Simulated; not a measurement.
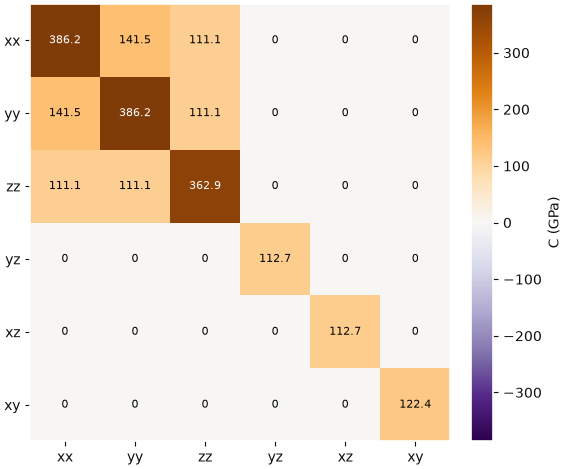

Stiffness matrix in Voigt order for AlN, space group P6_3mc (No. 186).

All six eigenvalues of the matrix are positive (the least is 113 GPa), so the crystal is mechanically stable. Over all directions E runs from 289 to 319 GPa, a ratio of 1.11, so the solid is nearly isotropic. E is 319 GPa along x, 319 GPa along y and 316 GPa along z, and 293 GPa along the body diagonal x + y + z. The Hill averages are K = 207 GPa and G = 121 GPa; K/G = 1.71.

Computed with an electronic-structure code: plane-wave DFT, no spin polarisation; elastic constants in Voigt order on the axes of the given cell. Level: PBE.

| setting | value |
| --- | --- |
| k mesh | 7×7×5 |
| occupations | fixed |
| potentials | built-in PAW |
| wave cutoff | 420 eV |
| density cutoff | 1680 eV |
| program settings | xc grid level 2, xc grid task forces |

Starting cell:
```xyz
4
Lattice="3.1130 0.0000 0.0000 -1.5565 2.6959 0.0000 0.0000 0.0000 4.9810" Properties=species:S:1:pos:R:3 pbc="T T T"
Al    1.5565    0.8986    2.4905
Al    0.0000    1.7973    0.0000
N     1.5565    0.8986    4.3833
N     0.0000    1.7973    1.8928
```

Limits of the calculation: cell stressed by over 3 GPa.

Cost: the PBE elastic-constant run behind this (4 atoms in its input) took 1.7 min (wall time) on 2 threads of Intel Xeon at 2.5 GHz (Skylake/Cascade Lake), with a peak memory of 0.37 GiB. Launch command: `dft run input.yaml --threads 2 --pin off --max-ram 5632MiB --backend cpu --events-out ev --progress --plain --runs-dir out`. The host was shared, and the program was a development build.
